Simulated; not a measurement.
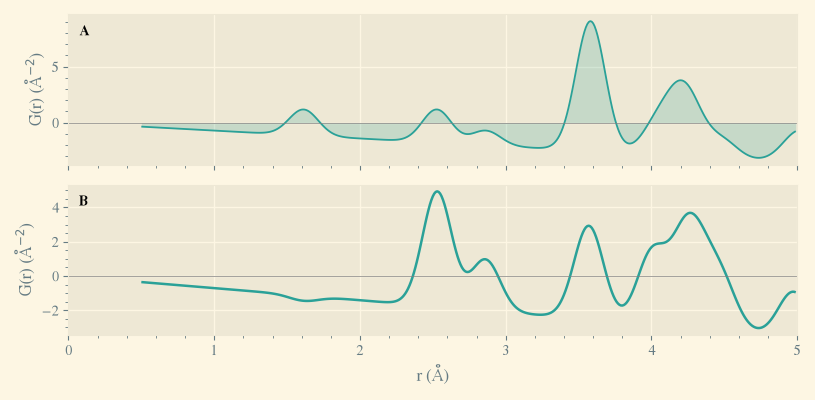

Two calculated pair distribution functions of the same structure of K3VO4, one with X-ray weights (atomic numbers) and one with neutron weights (tabulated coherent scattering lengths, natural isotope mix where the element has one), both with peak width σ = 0.10 Å. It is based on the input geometry of an electronic-structure calculation (not necessarily at equilibrium).

Which curve is the neutron PDF?

Curve B is the neutron PDF and A the X-ray PDF. The weight that changes most is that of O–O (first at 2.54 Å): 0.08 for X-rays, 0.47 for neutrons. The scattering length of V is negative, so pairs with the other elements point downwards in the neutron curve.

Give the weight with which each partial g(r) enters the total (Faber–Ziman weights, summing to 1).

| pair | X-ray | neutron |
| --- | --- | --- |
| V–V | 0.04 | 0.00 |
| V–K | 0.21 | -0.01 |
| V–O | 0.12 | -0.02 |
| K–K | 0.26 | 0.11 |
| K–O | 0.29 | 0.45 |
| O–O | 0.08 | 0.47 |

Scattering lengths used: V -0.38 fm, K 3.67 fm, O 5.80 fm.

The calculation behind this (8 atoms in its input) needed 12 s of wall time on 2 threads (processor not recorded). The program was a development build.
